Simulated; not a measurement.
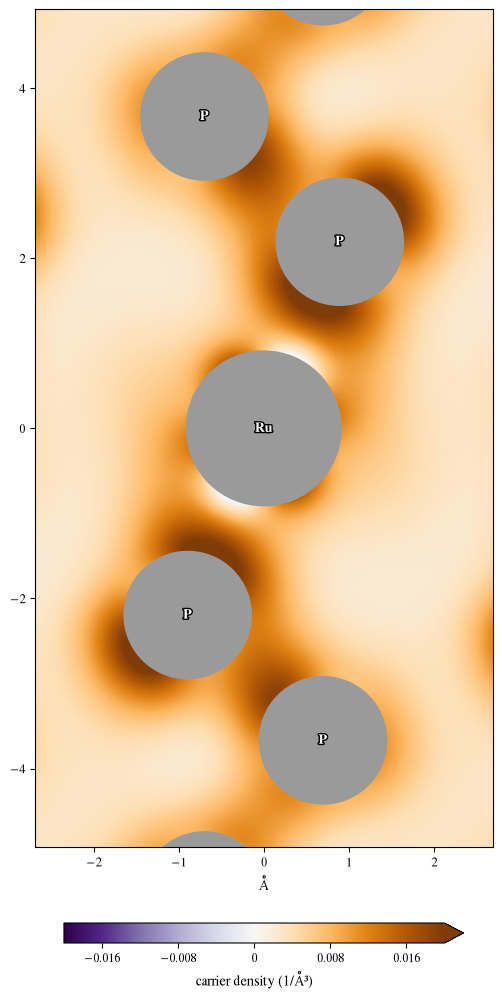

P$_{4}$Ru. Where the hole sits when 1 electron is taken from the 10-atom cell of the calculation (uniform compensating background, atoms fixed); the change of density for each carrier, counted positive where the carrier is: a map on the (101) plane of the conventional cell, with grey discs over the atomic cores. Cores are masked to 0.8 Å (P) and 0.9 Å (Ru).

Space group P2_1/c; not relaxed (largest force 0.3 eV/Å); the calculation finds a residual pressure of about 2 GPa at this fixed cell. The cell comes from a database of computed structures, not from a measurement.

Computed with DFT PBE, scalar-relativistic, plane waves, PAW.

Core electrons are frozen (PAW), so the fields are smoothed inside the atomic spheres.

Where does the doped charge go?

Summed over atomic cells sized by the Bader volumes, the hole divides as P about 80 % and Ru about 20 %; these cells fill 80 % (P) and 20 % (Ru) of the volume. Over the whole cell, outside the cores, it is densest at the edge of the masked core of P. The counter-flow of charge adds up to under 0.1 e for each carrier. These are shares of the net change, screening included; the states that take the carrier can be more concentrated. This is very heavy doping, far beyond the dilute limit.

Two timed runs behind this (inputs of 10 atoms) needed 1.8 min of wall time each, on 2 threads of Arm Neoverse V1. Launch command: `dft run input.yaml --threads 2 --pin off --max-ram 5120MiB --backend cpu --events-out ev --progress --plain --runs-dir out`. The hosts were shared, and the program was a development build.
